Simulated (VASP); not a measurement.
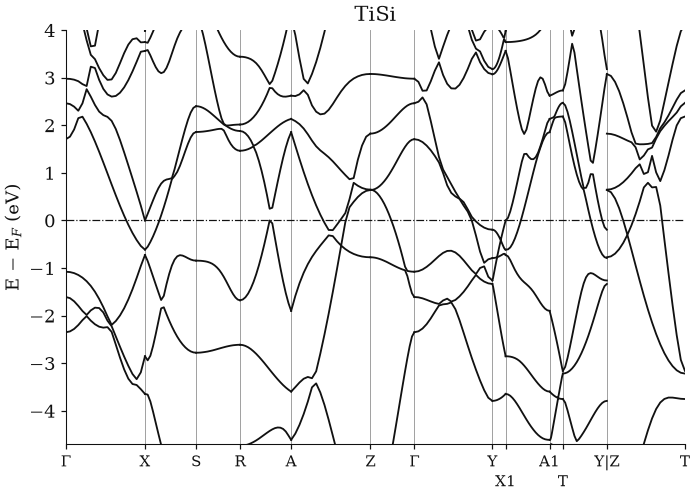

Band structure. Energies are counted from the Fermi level.

This input was run:

INCAR:
```
SYSTEM = TiSi
PREC = Accurate
ENCUT = 520
EDIFF = 1E-7
ISMEAR = -1
SIGMA = 0.05
LREAL = .FALSE.
LASPH = .TRUE.
NELM = 80
ALGO = Normal
ISIF = 2
LWAVE = .FALSE.
LCHARG = .FALSE.
LMAXMIX = 4
METAGGA = TPSS
LMIXTAU = .TRUE.
NBANDS = 15
```

KPOINTS:
```
Automatic mesh
0
G
  7 10 10
  0 0 0
```

POSCAR:
```
TiSi
1.0
    3.7989490000      0.0000000000      0.0000000000
    0.0000000000      1.8066970000      2.1394810000
    0.0000000000     -1.8066970000      2.1394810000
Ti Si
1 1
Direct
    0.0000000000      0.0448360000      0.0448360000
    0.5000000000      0.5566640000      0.5566640000
```

KPOINTS_OPT:
```
path GXSRAZGYX1A1TY,ZT
20
line-mode
reciprocal
 0.0000000000  0.0000000000  0.0000000000  G
 0.0000000000  0.4282763720 -0.4282763720  X

 0.0000000000  0.4282763720 -0.4282763720  X
 0.0000000000  0.0000000000 -0.5000000000  S

 0.0000000000  0.0000000000 -0.5000000000  S
-0.5000000000  0.0000000000 -0.5000000000  R

-0.5000000000  0.0000000000 -0.5000000000  R
-0.5000000000  0.4282763720 -0.4282763720  A

-0.5000000000  0.4282763720 -0.4282763720  A
-0.5000000000  0.0000000000  0.0000000000  Z

-0.5000000000  0.0000000000  0.0000000000  Z
 0.0000000000  0.0000000000  0.0000000000  G

 0.0000000000  0.0000000000  0.0000000000  G
 0.0000000000 -0.5000000000 -0.5000000000  Y

 0.0000000000 -0.5000000000 -0.5000000000  Y
 0.0000000000 -0.4282763720 -0.5717236280  X1

 0.0000000000 -0.4282763720 -0.5717236280  X1
-0.5000000000 -0.4282763720 -0.5717236280  A1

-0.5000000000 -0.4282763720 -0.5717236280  A1
-0.5000000000 -0.5000000000 -0.5000000000  T

-0.5000000000 -0.5000000000 -0.5000000000  T
 0.0000000000 -0.5000000000 -0.5000000000  Y

-0.5000000000  0.0000000000  0.0000000000  Z
-0.5000000000 -0.5000000000 -0.5000000000  T
```

System: TiSi, space group Amm2, 2 atoms in the primitive cell.

Method: TPSS, VASP PAW PBE potentials, release 64 (Ti_sv, Si), no spin polarisation, no spin-orbit coupling, 7×10×10 k mesh, 520 eV cutoff, Fermi-Dirac smearing of 0.05 eV (VASP 6.6.1).

### Metal, semiconductor or insulator?

A metal: bands cross the Fermi level along this path.

### Which levels at A lie nearest to the Fermi level?

At A the nearest levels lie 1.90 eV below and 1.85 eV above the Fermi level.

The PAW data sets were made with another functional. The cell is at −3 GPa in this functional. The cell comes from a database of computed structures, and whether it is the stable form of this composition wasn't checked. Bands are joined in order of energy, so crossings between the computed points show as kinks or gaps. In reduced coordinates of the cell that was run, X is (0, 0.428, −0.428), S is (0, 0, −0.5), R is (−0.5, 0, −0.5), A is (−0.5, 0.428, −0.428), Z is (−0.5, 0, 0), Y is (0, −0.5, −0.5), X1 is (0, −0.428, −0.572), A1 is (−0.5, −0.428, −0.572) and T is (−0.5, −0.5, −0.5).

The TPSS band structure behind this (2 atoms in its input) needed 5 min of wall time on one MPI rank of Intel Xeon Platinum 8375C (Ice Lake). Command: `mpirun -np 1 vasp_std > vasp.out`. The host was shared with other jobs.
